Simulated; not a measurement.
```xyz
2
Lattice="2.9004 0.0000 0.0000 -1.4502 2.5118 0.0000 0.0000 0.0000 5.1663" Properties=species:S:1:pos:R:3 pbc="T T T"
Ta    0.0000    1.6745    1.2916
Ta    1.4502    0.8373    3.8747
```

Space group P6₃/mmc; a cell that goes back to a database of computed crystals (as listed there, or changed since), not necessarily the ambient phase; computed pressure about −4 GPa in this cell.

The calculation used Kohn-Sham DFT of a periodic cell, r2SCAN, built-in PAW.

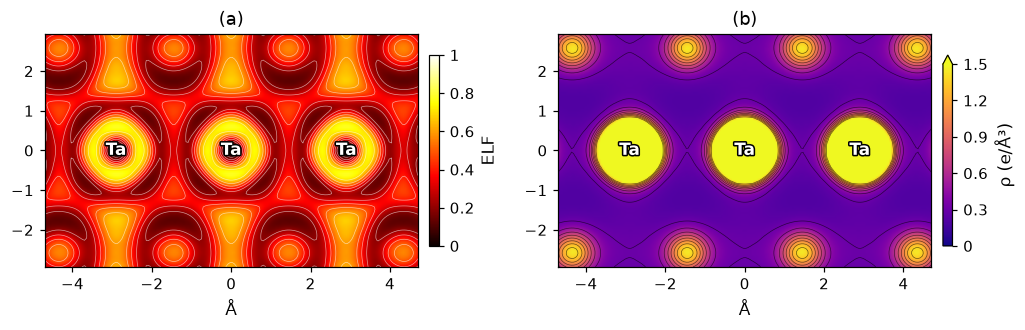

Ta. (a) electron localisation function; (b) valence charge density (pseudo) on the (010) plane of the conventional cell.

In a PAW calculation such maps are meaningful between the atoms, not at the nuclei.

Interpret the plot.

- The section cuts through Ta sites.
- Atoms just off the plane (Ta, 0.8 Å away) can leave unmarked features too.
- Ta–Ta (2.90 Å): the density is about 0.3 e/Å³ at the midpoint; the ELF is about 0.30 at the midpoint.
- Between the atoms the lowest density in this plane is 0.21 e/Å³.
- The features right at Ta lie inside the PAW spheres, where the map follows smoothed inner orbitals and isn't to be read closely.

Metal or insulator at this level of theory?

It is gapless in this calculation (a metal or semimetal).

The r2SCAN single point behind this (2 atoms in its input) took 18 s of wall time on 2 threads of Intel Xeon at 2.5 GHz (Skylake/Cascade Lake), with a peak memory of 0.44 GiB. Launch command: `dft run input.yaml --threads 2 --pin off --max-ram 5632MiB --backend cpu --events-out ev --progress --plain --runs-dir out`. The host was shared with other jobs. The program was a development build.
